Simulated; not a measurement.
Read the following structure.

```xyz
24
Lattice="8.0601 0.0000 0.0000 -4.0301 6.9803 0.0000 0.0000 0.0000 25.2487" Properties=species:S:1:pos:R:3 pbc="T T T"
Ge    4.0301    2.3268   10.2901
Ge    2.0150    5.8169   10.2901
Ge    0.0000    2.3268   10.2901
Ge   -2.0150    5.8169   10.2901
Ge    2.0150    3.4901   11.1127
Ge    4.0301    0.0000   11.1127
Ge   -2.0150    3.4901   11.1127
Ge    0.0000    0.0000   11.1127
Ge   -2.0177    3.6929   13.5665
Ge    4.0381    6.8089   13.5997
Ge    2.0200    3.6882   13.5986
Ge    0.0085    6.7992   13.6135
Ge    4.0388    4.5973   14.8518
Ge    6.0520    1.2478   13.9930
Ge   -0.0090    4.5791   14.8508
Ge    2.0259    1.2383   13.7447
H     4.0272    2.2749    8.7331
H     2.0138    5.8447    8.7301
H     0.0021    2.2818    8.7330
H    -2.0096    5.8694    8.7340
N     6.1085    1.2448   16.1386
H     6.3334    0.3070   16.4872
H     6.8270    1.9100   16.4422
H     5.2068    1.5460   16.5185
```

> Work out the structure from the coordinates.

Chemical formula Ge₁₆H₇N. Cell content 16 Ge, 7 H, 1 N; Z = 1.

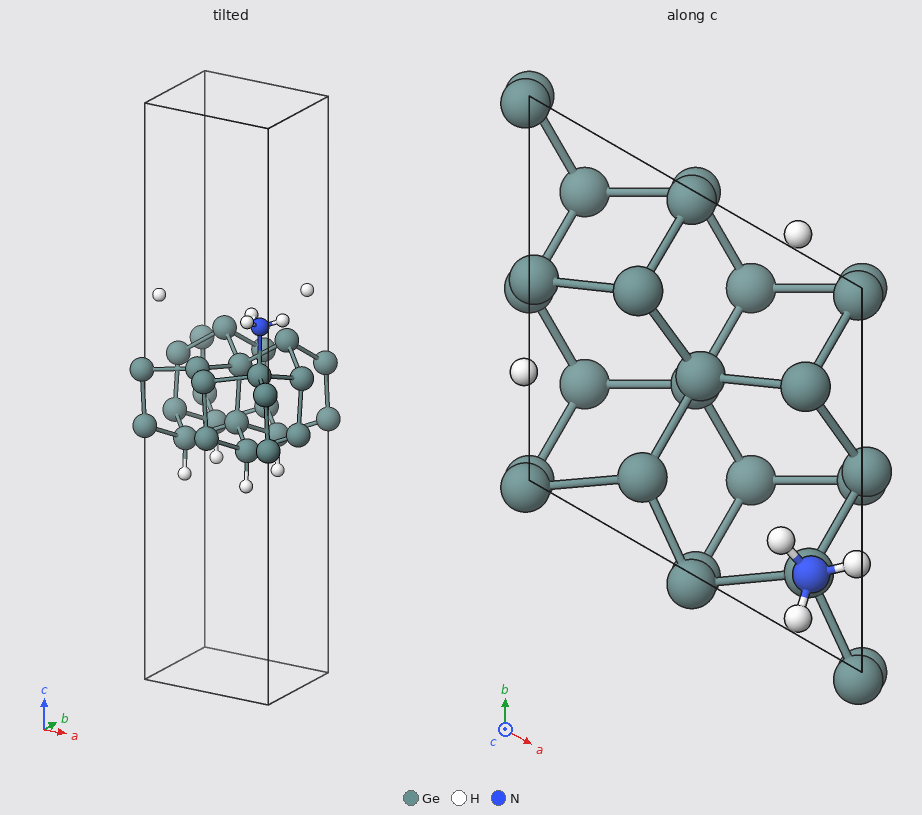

An orthographic ball-and-stick view of the structure, slightly off an axis and along the c axis. Atoms at the boundary of the simulation cell (the box) are drawn once for each face, edge or corner they touch.

The starting point was a measured structure from the Crystallography Open Database, from which, or from its relaxed cell, a slab was cut and an adsorbate added. The atoms were relaxed in a fixed cell with DFT PBE+D3(BJ), scalar-relativistic, plane waves, PAW, but for eight held in place.

The PBE+D3(BJ) relaxation behind this (24 atoms in its input) took 6.8 min of wall time on 4 threads of Intel Xeon 6975P-C (Granite Rapids), with a peak memory of 3.9 GiB. The command was `dft run input.yaml --threads 4 --pin off --max-ram 10240MiB --backend cpu --events-out ev --progress --plain --runs-dir out`. The host was shared, and the program was a development build.
